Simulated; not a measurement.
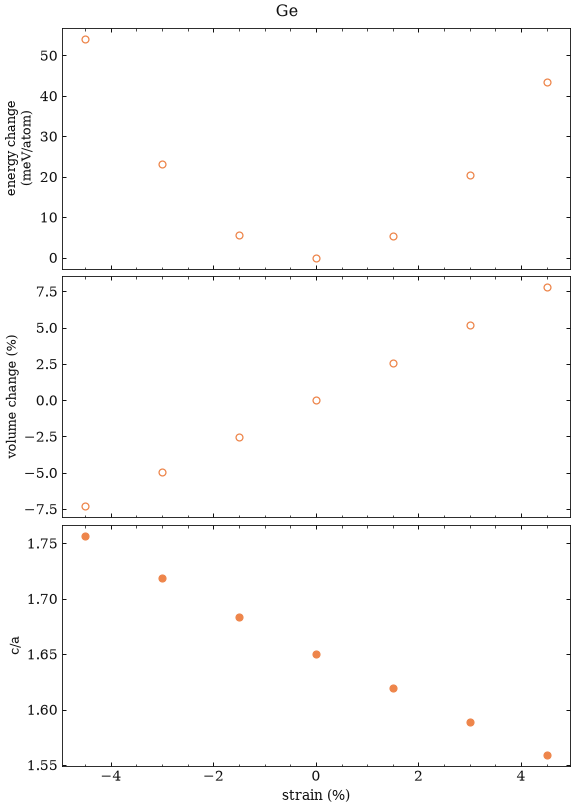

The plot gives the computed energy change, volume change and c/a against strain for Ge, space group P6_3/mmc (No. 194).

Cell as given: a = 3.997 Å, b = 3.997 Å, c = 6.596 Å, α = 90.00°, β = 90.00°, γ = 120.00°; 4 atoms.

Computed with an electronic-structure code: energy, stress and cell of a relaxed crystal along a series of strains, atoms and what the cell freedom names relaxed within the symmetry; plane waves with PAW datasets, Γ-centred k mesh; energies extrapolated to zero smearing. Level: PBEsol, no spin polarisation.

- wave cutoff: 420 eV
- k mesh: 18×18×8
- occupations: Gaussian
- smearing width: 0.1 eV
- strain kind: biaxial in the ab plane
- cell freedom: length and tilt of c free

Q: Is the given structure stable along this path?

A: Yes: the energy rises on both sides of the starting structure, which is therefore a minimum along this path.

Q: Read off the course of the volume change.

A: It rises from −7.29 % at strain −4.5 % to 7.80 % at 4.5 %.

Note: the gap is small or closes, and spin-orbit coupling could change it.

The computed values:

| strain (%) | energy change (meV/atom) | volume change (%) | c/a |
| --- | --- | --- | --- |
| −4.5 | 54.15 | −7.29 | 1.7566 |
| −3.0 | 23.25 | −4.96 | 1.7186 |
| −1.5 | 5.59 | −2.52 | 1.6834 |
| 0.0 | 0.00 | 0.00 | 1.6503 |
| 1.5 | 5.42 | 2.59 | 1.6191 |
| 3.0 | 20.36 | 5.17 | 1.5884 |
| 4.5 | 43.44 | 7.80 | 1.5591 |

Wall time of the runs with 4 atoms in the input: PBEsol single point, 22 s; PBEsol cell relaxation (6 runs), 79 s to 2 min each. They ran on one thread of Intel Xeon Platinum 8488C (Sapphire Rapids). Launch command: `dft run input.yaml --threads 1 --pin off --max-ram 2560MiB --backend cpu --events-out ev --progress --plain --runs-dir out`. Each time covers all that its run computed. The hosts were shared, and the program was a development build.
